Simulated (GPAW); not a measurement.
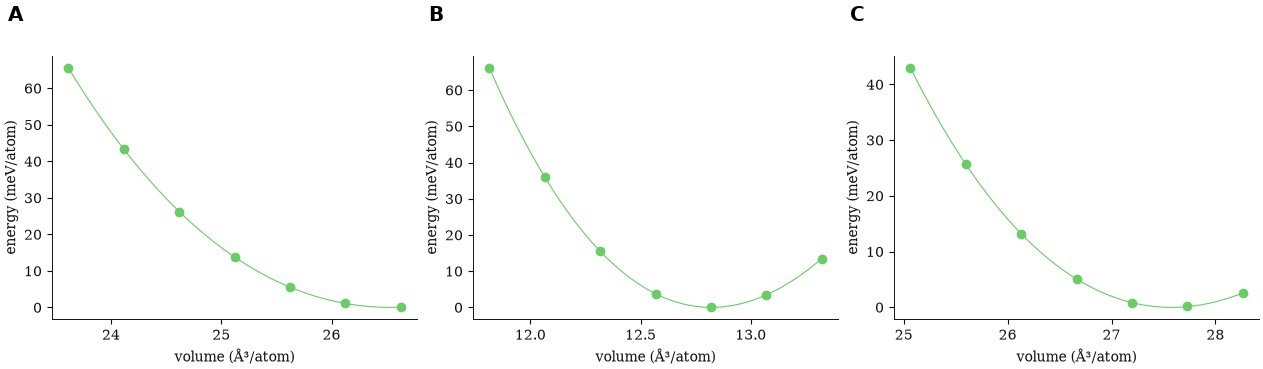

Each panel shows the energy against volume for one of these solids: CdS, P6_3mc (No. 186); HfC, Fm-3m (No. 225); PbS, Cmcm (No. 63).

Method: PAW DFT in plane waves, on a grid or in atomic orbitals, no spin polarisation; energies at scaled volumes of the given cell, shape and fractions fixed, counted from the fit's minimum, third-order Birch-Murnaghan fit (GPAW 26.7.0). Level: optPBE-vdW.

Which panel belongs to which solid?

A is CdS (energy from 0.05 meV/atom to 65.59 meV/atom, V0 26.53 Å³/atom, B0 53.4 GPa); B is HfC (energy from 0.01 meV/atom to 66.14 meV/atom, V0 12.82 Å³/atom, B0 234 GPa); C is PbS (energy from 0.17 meV/atom to 42.94 meV/atom, V0 27.58 Å³/atom, B0 50.6 GPa).

For CdS, limits of the calculation: the fit and the printed pressures may not fully agree, or the minimum may lie near the end of the range; the atomic fractions, and in a volume scan the shape, are frozen while scaling, which makes layered, chain and framework solids too stiff.

For PbS, limits of the calculation: coarse k mesh; spin-orbit coupling left out, heavy elements; the atomic fractions, and in a volume scan the shape, are frozen while scaling, which makes layered, chain and framework solids too stiff.

Time and hardware: 3 timed runs behind this (optPBE-vdW equation of state; inputs of 2 to 4 atoms) needed 43 s to 6.7 min of wall time each, on one thread of various AMD EPYC and Arm Neoverse processors. The hosts were shared, so the times are rough.
